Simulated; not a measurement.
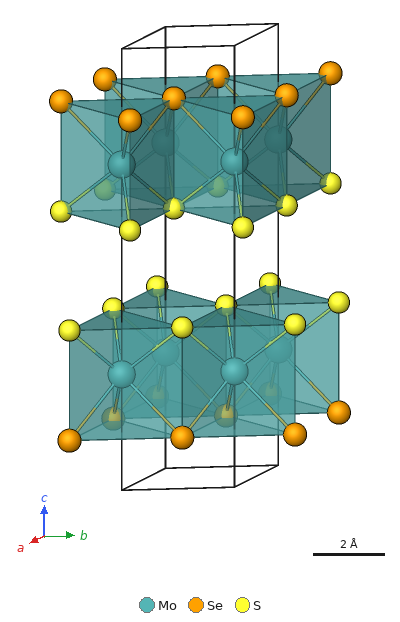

*The input geometry (polyhedral view of the cell of the calculation, seen slightly off an axis; polyhedra are completed across the faces of the cell). An atom can appear more than once, as a periodic image.*

**Band-structure calculation of MoSeS (part 1 of 2)**

System: MoSeS (P-3m1, 6 atoms in the cell).
Method: DFT, PBE0, plane waves, PAW, no spin polarisation.

The structure derives from a Materials Project entry. The geometry comes from this level: r2scan-rvv10. Figures and captions count atoms from 1; the log counts them from 0 in places.

### The program's output
```
Warning: output.stress: scf.convergence.dr2_threshold = 1e-7 eV (the SCF's general default) is looser than the 6e-10 eV advised for a printed stress (1e-10 eV for each atom of the cell: 6). What an SCF threshold leaves in a stress goes as its square root, and in the free energy as the threshold itself, and one threshold admits the most on a small cell: of the crystals measured, under no hybrid functional and no lock of the moments, on runs that ended without the residual-converged pass, on stresses that held no estimate of that error, the worst erred by over 100 MPa in a component at 1e-7 eV an atom and by under 5 at 1e-10. Set scf.convergence.dr2_threshold to 6e-10 eV or tighter. The threshold is an SCF's pass mark: one that does not reach it within its budget of iterations ends unconverged, or closes short of it on a stop that the run arms, and scf.convergence.dr2_threshold's page says what that costs each kind of run
Warning: output.stress: scf.exx.energy_threshold = 1e-6 eV is looser than the 6e-8 eV advised for a stress under a hybrid functional (1e-8 eV for each atom of the cell: 6). Every SCF of the exchange loop can meet its threshold on dr2 while the loop round them stops early: no threshold on dr2 bounds what that leaves in the stress. Set scf.exx.energy_threshold to 6e-8 eV or tighter. The threshold is the loop's pass mark: a loop that does not reach it within its budget of cycles ends unconverged, and scf.exx.energy_threshold's page has the law
scf.n_extra_bands = 5 over 36 filled bands (N_el = 72.0): the run solves 41 bands
Engine: dft, x86_64-unknown-linux-gnu
Pseudopotentials: kind: paw
Pseudopotential: Mo, paw, valence charge 14, recommended cutoff 420 eV (normal), Mo.paw
Pseudopotential: Se, paw, valence charge 16, recommended cutoff 420 eV (normal), Se.paw
Pseudopotential: S, paw, valence charge 6, recommended cutoff 420 eV (normal), S.paw
Functional definition: PBE0
  parameter a = 0.25
  parameter kappa = 0.804
  parameter beta = 0.06672455060314922
  exchange = (1 - a)*pbe_x(kappa = kappa, mu = beta*pi^2/3) + a*exact_x
  correlation = pbe_c(beta = beta)
davidson cushion auto → on  (no smearing: the cushion is to keep the highest requested band from converging to the state above it; pin scf.eigensolver.cushion to override)
Crystal: 6 atoms, lattice volume = 117.129 Å³
Basis set: ecut = 420 eV, 2311 PW (Γ), exchange–correlation on 48×48×180 points (8 copies of the dense FFT grid, shifted against one another)
Bands: 41, of which v1, the nominal top of the filled ones, is band 36 counted from 1 (35 counted from 0)
Symmetry: 12 space group operations
Space group: P-3m1 (ITA 164), of the structure as read, at distance tolerance 4.9e-5 Å
k-points: 14 of 72
Non-local potential: Mo, projectors of the file, l = 0: 3, l = 1: 2, l = 2: 2, l = 3: 1
Non-local potential: Se, projectors of the file, l = 0: 2, l = 1: 2, l = 2: 3, l = 3: 1
Non-local potential: S, projectors of the file, l = 0: 2, l = 1: 2, l = 2: 2
PAW form: soft (Blöchl's): semilocal exchange-correlation on the pseudo side does not see the compensation charge
PAW frozen core: Mo, regenerated for the run's functional, and the local potential with it (the file was generated under x = pbe(κ = 0.804, μ = 0.2195149727645171), c = pbe(β = 0.06672455060314922))
PAW frozen core: Se, regenerated for the run's functional, and the local potential with it (the file was generated under x = pbe(κ = 0.804, μ = 0.2195149727645171), c = pbe(β = 0.06672455060314922))
PAW frozen core: S, regenerated for the run's functional, and the local potential with it (the file was generated under x = pbe(κ = 0.804, μ = 0.2195149727645171), c = pbe(β = 0.06672455060314922))
PAW one-centre angular grid: Mo, 590 points (default); XC on 64 Gauss nodes
PAW one-centre angular grid: Se, 590 points (default); XC on 64 Gauss nodes
PAW one-centre angular grid: S, 110 points (default); XC on 64 Gauss nodes
Initial density: superposition of atomic densities (neutral atoms: chi_scale 0, normalization atom), corrected by the library's trained network
Initial wavefunctions: pseudopotential atomic-orbital guess
Functional: x = pbe(κ = 0.804, μ = 0.2195149727645171), c = pbe(β = 0.06672455060314922), warm-up for x = 0.75 pbe(κ = 0.804, μ = 0.2195149727645171) + 0.25 exact, c = pbe(β = 0.06672455060314922)
SCF iter   1: F=—  HF=-22658.903166 eV  |F-HF|=—  |Δ(HF+E_count)|=         —  Δρ=6.10e-3  dr2=1.67e-1  ethr=1.77e-3  ⟨swp⟩=5.4  Hψ=2390  notcnv=0
preconditioner: auto → none  [insulator: Δε(μ)=0.729 eV  Ē_g=7.410 eV  n_scr=40 (ndim 8)  ℏωp=20.6 eV  f_vac=0.042]
SCF iter   2: F=—  HF=-22659.195740 eV  |F-HF|=—  |Δ(HF+E_count)|=   2.93e-1  Δρ=1.51e-2  dr2=3.49e0  ethr=2.32e-4  ⟨swp⟩=4.9  Hψ=1683  notcnv=0  defer=1  recentre
SCF iter   3: F=—  HF=-22658.896349 eV  |F-HF|=—  |Δ(HF+E_count)|=   2.99e-1  Δρ=3.84e-3  dr2=1.73e-2  ethr=2.32e-4  ⟨swp⟩=4.0  Hψ=1554  notcnv=0
SCF iter   4: F=—  HF=-22658.902403 eV  |F-HF|=—  |Δ(HF+E_count)|=   6.05e-3  Δρ=1.68e-3  dr2=7.08e-3  ethr=2.40e-5  ⟨swp⟩=3.0  Hψ=1399  notcnv=0
iter 5 solved again at ethr=5.73e-7 eV; its pass at ethr=9.84e-6 eV (dr2=4.12e-4 eV) is discarded
SCF iter   5: F=—  HF=-22658.901875 eV  |F-HF|=—  |Δ(HF+E_count)|=   5.28e-4  Δρ=7.18e-4  dr2=4.26e-4  ethr=5.73e-7  ⟨swp⟩=2.9  Hψ=2663  notcnv=0
SCF iter   6: F=-22658.902076 eV  HF=-22658.902080 eV  |F-HF|=3.69e-6  |Δ(HF+E_count)|=   2.05e-4  Δρ=1.61e-4  dr2=2.50e-5  ethr=5.73e-7  ⟨swp⟩=3.0  Hψ=1352  notcnv=0
SCF 1 stopped early in 6 iterations: F = -22658.902076 eV  dr2 = 2.50e-5
  greatest PAW one-centre occupation: 1.000 electrons in one spin orbital (limit 2), on the Se atom at site 3 (counted from 0), in its partial waves of l = 2
Initial density: handed on by an earlier stage of this run
Initial wavefunctions: those handed on with the density
Functional: x = 0.75 pbe(κ = 0.804, μ = 0.2195149727645171) + 0.25 exact, c = pbe(β = 0.06672455060314922)
Frozen-core exchange: fock
SCF iter   1: F=—  HF=-22666.341414 eV  |F-HF|=—  |Δ(HF+E_count)|=         —  Δρ=1.11e-2  dr2=3.06e-1  ethr=3.48e-7  ⟨swp⟩=7.1  Hψ=3084  notcnv=0
preconditioner: auto → none  [insulator: Δε(μ)=1.934 eV  Ē_g=9.546 eV  n_scr=40 (ndim 8)  ℏωp=20.6 eV  f_vac=0.045]
SCF iter   2: F=—  HF=-22666.376739 eV  |F-HF|=—  |Δ(HF+E_count)|=   3.53e-2  Δρ=1.23e-2  dr2=6.04e-1  ethr=3.48e-7  ⟨swp⟩=6.6  Hψ=2788  notcnv=0
SCF iter   3: F=—  HF=-22666.277591 eV  |F-HF|=—  |Δ(HF+E_count)|=   9.91e-2  Δρ=3.30e-3  dr2=3.29e-2  ethr=3.48e-7  ⟨swp⟩=5.3  Hψ=2593  notcnv=0
SCF iter   4: F=—  HF=-22666.297761 eV  |F-HF|=—  |Δ(HF+E_count)|=   2.02e-2  Δρ=1.45e-3  dr2=2.21e-3  ethr=3.48e-7  ⟨swp⟩=4.9  Hψ=2333  notcnv=0
SCF iter   5: F=—  HF=-22666.297124 eV  |F-HF|=—  |Δ(HF+E_count)|=   6.37e-4  Δρ=4.52e-4  dr2=8.34e-4  ethr=3.48e-7  ⟨swp⟩=3.1  Hψ=1856  notcnv=0
SCF iter   6: F=—  HF=-22666.301305 eV  |F-HF|=—  |Δ(HF+E_count)|=   4.18e-3  Δρ=1.02e-3  dr2=3.42e-3  ethr=2.37e-7  ⟨swp⟩=4.3  Hψ=1766  notcnv=0
SCF iter   7: F=—  HF=-22666.300669 eV  |F-HF|=—  |Δ(HF+E_count)|=   6.36e-4  Δρ=6.79e-5  dr2=6.27e-5  ethr=2.37e-7  ⟨swp⟩=4.5  Hψ=1818  notcnv=0
SCF iter   8: F=—  HF=-22666.300984 eV  |F-HF|=—  |Δ(HF+E_count)|=   3.15e-4  Δρ=2.29e-4  dr2=1.29e-4  ethr=1.09e-8  ⟨swp⟩=4.1  Hψ=1829  notcnv=0
SCF iter   9: F=-22666.300958 eV  HF=-22666.300960 eV  |F-HF|=1.93e-6  |Δ(HF+E_count)|=   2.41e-5  Δρ=2.15e-5  dr2=5.86e-6  ethr=1.09e-8  ⟨swp⟩=4.0  Hψ=1796  notcnv=0
SCF 2 stopped early in 9 iterations: F = -22666.300958 eV  dr2 = 5.86e-6
  Residual-converged pass: ⟨swp⟩=3.9  Hψ=1760  notcnv=0  max |occ|·‖R‖ = 6.5e-6 eV (tolerance 6.7e-6 eV)  dr2=5.86e-6  dr2_onsite=3.23e-8  max |Δocc| = 0.0e0
hybrid outer 1: dexx = +3.891e-2 eV, tail = 1.84e-4 eV
Frozen-core exchange: fock
SCF iter   1: F=—  HF=-22666.301308 eV  |F-HF|=—  |Δ(HF+E_count)|=         —  Δρ=6.82e-5  dr2=7.32e-6  ethr=1.28e-6  ⟨swp⟩=2.2  Hψ=1277  notcnv=0
preconditioner: auto → none  [insulator: Δε(μ)=1.966 eV  Ē_g=9.423 eV  n_scr=40 (ndim 8)  ℏωp=20.6 eV  f_vac=0.046]
SCF iter   2: F=—  HF=-22666.301309 eV  |F-HF|=—  |Δ(HF+E_count)|=   1.83e-6  Δρ=2.71e-5  dr2=2.28e-6  ethr=7.21e-9  ⟨swp⟩=4.0  Hψ=1979  notcnv=0
SCF iter   3: F=—  HF=-22666.301317 eV  |F-HF|=—  |Δ(HF+E_count)|=   7.80e-6  Δρ=2.49e-5  dr2=6.24e-7  ethr=5.67e-10  ⟨swp⟩=4.6  Hψ=1776  notcnv=0
SCF iter   4: F=—  HF=-22666.301319 eV  |F-HF|=—  |Δ(HF+E_count)|=   1.48e-6  Δρ=1.61e-5  dr2=3.83e-7  ethr=5.67e-10  ⟨swp⟩=4.4  Hψ=1432  notcnv=0
SCF iter   5: F=—  HF=-22666.301319 eV  |F-HF|=—  |Δ(HF+E_count)|=   3.92e-7  Δρ=6.09e-6  dr2=5.23e-7  ethr=4.85e-10  ⟨swp⟩=4.3  Hψ=1586  notcnv=0
SCF iter   6: F=—  HF=-22666.301319 eV  |F-HF|=—  |Δ(HF+E_count)|=   6.66e-8  Δρ=3.43e-6  dr2=8.70e-8  ethr=4.85e-10  ⟨swp⟩=3.7  Hψ=1342  notcnv=0  defer=6
SCF iter   7: F=—  HF=-22666.301319 eV  |F-HF|=—  |Δ(HF+E_count)|=   6.26e-9  Δρ=2.24e-6  dr2=3.18e-8  ethr=1.17e-10  ⟨swp⟩=4.4  Hψ=1432  notcnv=0  defer=5
SCF iter   8: F=-22666.301319 eV  HF=-22666.301319 eV  |F-HF|=1.39e-9  |Δ(HF+E_count)|=   4.54e-9  Δρ=7.10e-7  dr2=1.64e-9  ethr=4.33e-11  ⟨swp⟩=3.7  Hψ=1344  notcnv=0  defer=2
SCF 3 converged in 8 iterations: F = -22666.301319 eV  dr2 = 1.64e-9
  Residual-converged pass: ⟨swp⟩=3.0  Hψ=1553  notcnv=0  max |occ|·‖R‖ = 6.8e-7 eV (tolerance 7.7e-7 eV)  dr2=1.56e-9  dr2_onsite=2.43e-11  max |Δocc| = 0.0e0
hybrid outer 2: dexx = +1.805e-5 eV, tail = 9.61e-8 eV, Δε = 3.61e-3 eV (about 1.32e-4 eV left of the loop's levels), ΔF = 1.13e-2 eV/Å (tail 1.50e-3)
Frozen-core exchange: fock
SCF iter   1: F=—  HF=-22666.301320 eV  |F-HF|=—  |Δ(HF+E_count)|=         —  Δρ=2.06e-6  dr2=2.99e-9  ethr=6.67e-10  ⟨swp⟩=4.2  Hψ=1353  notcnv=0
SCF iter   2: F=—  HF=-22666.301320 eV  |F-HF|=—  |Δ(HF+E_count)|=   3.40e-9  Δρ=1.39e-6  dr2=8.21e-9  ethr=3.77e-12  ⟨swp⟩=5.1  Hψ=2071  notcnv=0
SCF iter   3: F=—  HF=-22666.301320 eV  |F-HF|=—  |Δ(HF+E_count)|=  2.55e-11  Δρ=1.15e-6  dr2=5.67e-9  ethr=3.77e-12  ⟨swp⟩=4.6  Hψ=1527  notcnv=0  defer=1
SCF iter   4: F=-22666.301320 eV  HF=-22666.301320 eV  |F-HF|=7.53e-10  |Δ(HF+E_count)|=  8.37e-10  Δρ=5.32e-7  dr2=8.25e-10  ethr=3.77e-12  ⟨swp⟩=4.1  Hψ=1340  notcnv=0  defer=1
SCF 4 converged in 4 iterations: F = -22666.301320 eV  dr2 = 8.25e-10
  Residual-converged pass: ⟨swp⟩=2.9  Hψ=1227  notcnv=0  max |occ|·‖R‖ = 9.3e-7 eV (tolerance 9.4e-7 eV)  dr2=8.14e-10  dr2_onsite=1.12e-11  max |Δocc| = 0.0e0
```

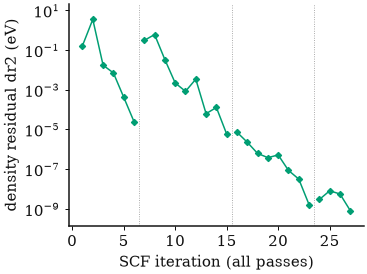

*Convergence of the self-consistent field: density residual dr2 against the SCF iteration. The run starts with a semilocal functional; after that each stretch between dotted lines is one SCF of the hybrid functional between two exact rebuilds of the exchange operator by the outer loop. Early passes are stopped at a loose threshold.*

The passes take 6, 9, 8 and 4 iterations.

```
hybrid outer 3: dexx = +3.149e-9 eV, tail = 1.72e-9 eV, Δε = 8.64e-5 eV (about 2.01e-5 eV left of the loop's levels), ΔF = 1.79e-4 eV/Å (tail 8.61e-4)
NSCF: frozen V_eff on 7 k-points
hybrid SCF converged: 3 outer / 21 inner (+6 warm-up), last move |dexx| = 3.15e-9 eV, tail = 1.72e-9 eV
Stability not checked: this state was not tested for a lower state beside it, because the functional holds exact exchange (a hybrid, or Hartree-Fock), whose exchange loop this test does not read (fock_operator; see scf.lower_state_search)
Free energy (F): -22666.301320 eV
Frozen-core exchange: fock
Harris-Foulkes:  -22666.301320 eV  (|F-HF|=7.53e-10)
Internal energy: -22666.301320 eV  (E = F + TS)
E sigma→0 (E₀):  -22666.301320 eV
Fermi energy:    10.732029 eV
--- Per-component energies (eV) ---
  E_band       = -1219.441391
  E_kinetic    = 1330.003082
  E_local      = -9836.653100  (includes V_loc(G=0)·N_el)
  E_nonlocal   = -853.582539
  E_hartree    = 4511.382656
  E_xc         = -594.656811
  E_vxc        = -641.977894  (∫ρ·V_xc dr)
  E_exx        = -272.502965  (= α·E_x^exact, valence–valence)
  E_paw        = -11331.431848  (= ΣΔE_a)
  E_vpaw       = 305.009132  (= ΣTr[D̂ρ^β])
  E_aug_tail   = -0.001131  (compensation charges beyond the density's cutoff)
  E_ewald      = -5615.629083
  E_core_change = -3.229581  (= ΣΔE_core)
  E_smearing   = -0.000000  (= −TS)
  E_closure    = -0.000000  (closes the sum)
  Σ components = -22666.301320   (vs F -22666.301320, Δ=3.64e-12)
--- Forces (eV/Å), atoms counted from 1 ---
  atom   1  Mo     0.00000000     0.00000000    -0.02805893
  atom   2  Mo     0.00000000    -0.00000000     0.02805893
  atom   3  Se    -0.00000000     0.00000000    -0.37538493
  atom   4  Se     0.00000000    -0.00000000     0.37538493
  atom   5  S      0.00000000    -0.00000000    -0.36392986
  atom   6  S     -0.00000000     0.00000000     0.36392986
  max |Σ_I F_I| component: 5.55e-17 eV/Å
--- Stress (GPa, compression-positive) ---
       -2.571159       0.000000       0.000000
       -0.000000      -2.571159       0.000000
        0.000000       0.000000      -1.167471
  P = ⅓ Tr σ = -2.1033 GPa (-21.033 kbar)
--- Band table (eV; the first three rows and the last of 14) ---
  k-point 0: bands = ["-54.9092", "-54.9091", "-41.3267", "-41.3267", "-41.3267", "-41.3267", "-41.2767", "-41.2767", "-41.2765", "-41.2765", "-41.2587", "-41.2585", "-27.6414", "-27.6413", "-27.4110", "-27.4110", "-27.4109", "-27.4109", "-5.9536", "-5.7296", "-4.6264", "-4.2389", "3.1557", "4.1660", "6.7768", "7.0506", "7.0506", "7.0703", "7.0703", "8.6052", "8.6052", "8.6156", "8.6156", "9.0246", "9.4836", "10.7320", "14.1724", "14.1724", "14.3392", "14.3392", "14.5641"]
  k-point 1: bands = ["-54.9092", "-54.9091", "-41.3267", "-41.3267", "-41.3267", "-41.3267", "-41.2767", "-41.2767", "-41.2765", "-41.2765", "-41.2587", "-41.2585", "-27.6414", "-27.6413", "-27.4110", "-27.4110", "-27.4109", "-27.4109", "-5.8864", "-5.8208", "-4.4958", "-4.3488", "3.5292", "3.6414", "7.0533", "7.0533", "7.0674", "7.0674", "7.4912", "8.0144", "8.6068", "8.6068", "8.6142", "8.6142", "10.0116", "10.6478", "14.1929", "14.1929", "14.3003", "14.3003", "14.5914"]
  k-point 2: bands = ["-54.9002", "-54.9002", "-41.3267", "-41.3267", "-41.3253", "-41.3253", "-41.2772", "-41.2771", "-41.2769", "-41.2768", "-41.2580", "-41.2578", "-27.6220", "-27.6219", "-27.5085", "-27.5085", "-27.4334", "-27.4334", "-5.5218", "-5.3053", "-4.4085", "-4.0618", "3.6447", "4.6271", "6.0039", "6.1787", "6.4972", "7.2857", "7.3149", "7.3617", "8.1407", "8.1766", "8.3121", "9.2557", "9.3938", "10.0186", "13.3161", "13.8824", "13.8999", "13.9626", "14.1560"]
  k-point 13: bands = ["-54.8686", "-54.8686", "-41.3237", "-41.3237", "-41.3232", "-41.3232", "-41.2786", "-41.2786", "-41.2778", "-41.2776", "-41.2555", "-41.2555", "-27.6911", "-27.6911", "-27.6613", "-27.6613", "-27.5516", "-27.5516", "-3.4504", "-3.4504", "-3.3486", "-3.3486", "4.0315", "4.0315", "4.7181", "4.7200", "5.3814", "5.3814", "5.9356", "5.9356", "6.6099", "6.7052", "7.4908", "7.4908", "10.0388", "10.0388", "12.7013", "12.7233", "14.1095", "14.1095", "15.1270"]
```

### File bands.tsv
```
# k_distance	band_0	band_1	band_2	band_3	band_4	band_5	band_6	band_7	band_8	band_9	band_10	band_11	band_12	band_13	band_14	band_15	band_16	band_17	band_18	band_19	band_20	band_21	band_22	band_23	band_24	band_25	band_26	band_27	band_28	band_29	band_30	band_31	band_32	band_33	band_34	band_35	band_36	band_37	band_38	band_39	band_40
# fermi_ev = 10.732029
# lock_threshold_ev = 1e-6
# [0, 0, 0] at k_distance = 0.000000
# [0.5, 0, 0] at k_distance = 1.119113
# [0.3333333333, 0.3333333333, 0] at k_distance = 1.765233
# [0, 0, 0.5] at k_distance = 3.080320
# [0.5, 0, 0.5] at k_distance = 4.199433
# [0.3333333333, 0.3333333333, 0.5] at k_distance = 4.845553
# [0.184896, 0.184896, 0] at k_distance = 5.470622
# levels_relative_to = fermi_ev
# free_energy_ev = -22666.301320
# largest_residual_norms_ev = 3.047e-5 3.623e-5 2.269e-4 2.260e-4 2.300e-4 2.288e-4 1.778e-4 1.777e-4 1.729e-4 1.846e-4 1.975e-4 2.043e-4 1.076e-4 9.878e-5 1.209e-4 1.211e-4 1.243e-4 1.150e-4 2.770e-4 2.567e-4 2.478e-4 2.601e-4 7.460e-4 7.487e-4 5.976e-4 8.432e-4 8.634e-4 8.648e-4 5.462e-4 1.101e-3 1.142e-3 1.145e-3 7.402e-4 7.791e-4 9.442e-4 1.119e-3 7.050e-4 1.254e-3 9.704e-4 9.773e-4 1.141e-3
0.000000	-65.641188	-65.641174	-52.058745	-52.058745	-52.058741	-52.058741	-52.008725	-52.008725	-52.008575	-52.008575	-51.990724	-51.990566	-38.373389	-38.373284	-38.142997	-38.142997	-38.142929	-38.142929	-16.685630	-16.461590	-15.358440	-14.970914	-7.576314	-6.566028	-3.955197	-3.681473	-3.681473	-3.661720	-3.661720	-2.126812	-2.126812	-2.116422	-2.116422	-1.707445	-1.248390	0.000000	3.440364	3.440364	3.607190	3.607190	3.832057
1.119113	-65.605137	-65.605131	-52.058629	-52.058606	-52.053082	-52.053070	-52.010607	-52.010502	-52.009545	-52.009386	-51.987818	-51.987746	-38.525346	-38.525256	-38.293718	-38.293679	-38.232275	-38.232206	-14.523903	-14.449177	-14.311685	-14.198695	-7.348171	-7.271177	-6.379654	-6.005222	-5.306565	-5.243334	-4.227023	-4.147403	-3.521348	-2.409745	-1.778980	-1.710943	-1.605142	-1.327649	2.666436	2.715783	3.166814	3.202905	4.126116
1.765233	-65.600596	-65.600584	-52.055701	-52.055677	-52.055192	-52.055192	-52.010604	-52.010604	-52.009865	-52.009649	-51.987520	-51.987520	-38.423098	-38.423098	-38.393355	-38.393355	-38.283732	-38.283598	-14.182377	-14.182377	-14.080624	-14.080624	-6.692608	-6.692608	-6.122282	-5.880505	-5.420928	-5.420928	-4.705294	-4.705294	-4.299258	-3.869175	-3.271092	-3.271092	-0.707542	-0.707542	1.966075	1.993783	3.587569	3.587569	4.087996
```

Timing: the PBE0 single point behind this (6 atoms in its input) needed 51 s (wall time) on 4 threads of Intel Xeon 6975P-C (Granite Rapids), with a peak memory of 2.4 GiB. Launch command: `dft run input.yaml --threads 4 --pin off --max-ram 5529MiB --backend cpu --events-out ev --progress --plain --runs-dir out`. The host was shared, and the program was a development build.
